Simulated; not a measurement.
Input

```
crystal:
  lattice:
    - [3.69, 0.0, 0.0]
    - [0.0, 3.69, 0.0]
    - [0.0, 0.0, 3.69]
  atoms:
    - { symbol: Pd, position: [0.0, 0.0, 0.0] }
    - { symbol: Cu, position: [0.5, 0.5, 0.0] }
    - { symbol: Cu, position: [0.5, 0.0, 0.5] }
    - { symbol: Cu, position: [0.0, 0.5, 0.5] }
hamiltonian:
  xc: pbe
  pseudopotentials: { kind: paw }
kpoints:
  mp_grid: { grid: [7, 7, 7] }
scf:
  occupations: { method: fermi_dirac, width: 0.05 }
output:
  forces: true
  stress: true
  eigenvalues: true
  write_density: true
  write_potential: true
  elf: true
  volumetric_format: npy
```

Launched as:

```sh
dft run input.yaml --threads 2 --pin off --max-ram 5120MiB --backend cpu --events-out ev --progress --plain --runs-dir out
```

Below, planes, directions and counts refer to the conventional cell (a = 3.69 Å, b = 3.69 Å, c = 3.69 Å, α = 90.00°, β = 90.00°, γ = 90.00°).

Space group Pm-3m; computed pressure about 4 GPa in this cell.

Method: Kohn-Sham DFT of a periodic cell, PBE, built-in PAW.

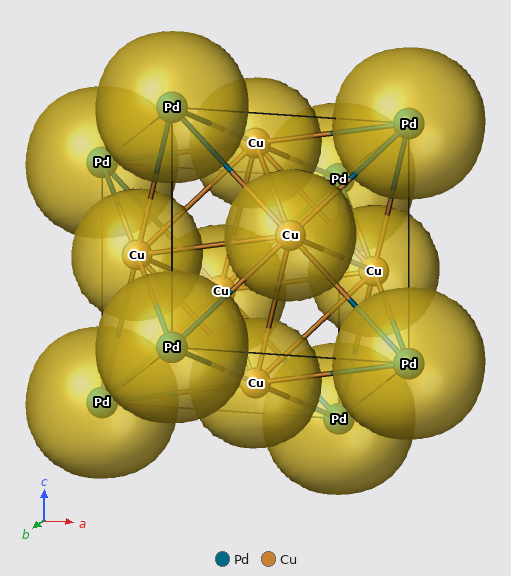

Cu$_{3}$Pd. Isosurface of the valence pseudo-density at 0.4 e/Å³ (yellow), seen at an oblique angle. Sticks mark near contacts.

Core electrons are frozen (PAW), and the valence fields are smoothed inside the atomic spheres.

> What does this surface tell about the bonding?

At this value the density breaks into separate islands; it holds about 90 % of the electrons treated as valence (semicore included). It bridges none of the near contacts. It is pinched off along the shortest Cu–Pd (2.61 Å) and Cu–Cu (2.61 Å) contacts. On the grid the lowest density along these lines, outside the cores, is 0.31 e/Å³ (Cu–Pd, 2.61 Å) and 0.24 e/Å³ (Cu–Cu, 2.61 Å).

Cost: the PBE single point behind this (4 atoms in its input) took 1.6 s of wall time on 2 threads of Arm Neoverse V2, with a peak memory of 0.34 GiB. The host was shared, so the time is rough. The program was a development build.
